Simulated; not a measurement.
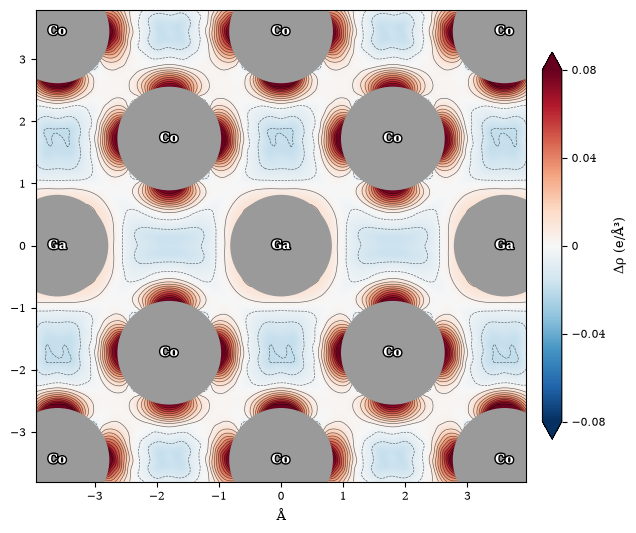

GaCo3: difference of two self-consistent densities at the same geometry, ρ(LDA) − ρ(r2SCAN), on the (100) plane of the conventional cell. Grey discs cover the cores, where the PAW densities can't be compared. Cores are masked to 0.8 Å (Ga) and 0.8 Å (Co).

Space group I4/mmm; spin-polarised. The cell comes from a database of computed structures, not from a measurement.

Both runs: unnamed code, scalar-relativistic, plane waves and PAW, cutoffs of 420 and 500 eV, same k-points and PAW files (made with PBE).

**How does the change of level move the electrons?**

Against r2SCAN, and outside the masked cores, the largest gain lies at the edge of the masked core of Co, and the largest loss lies at the edge of the masked core of Co.
- Bader charges are Ga +0.21 and Co −0.07 e with r2SCAN and Ga +0.29 and Co −0.10 e with LDA. Among metals such charges hang on how the charge between the atoms is shared out.
- At this volume the pressure is 7 GPa with r2SCAN and −11 GPa with LDA.
- The integrated |spin density| goes from 5.4 to 3.9 μB in the cell of the calculation, and part of the map comes from this change.

Run times: 42 s (LDA) and 110 s (base cell), on 2 threads of Arm Neoverse V1, with other jobs on the host.
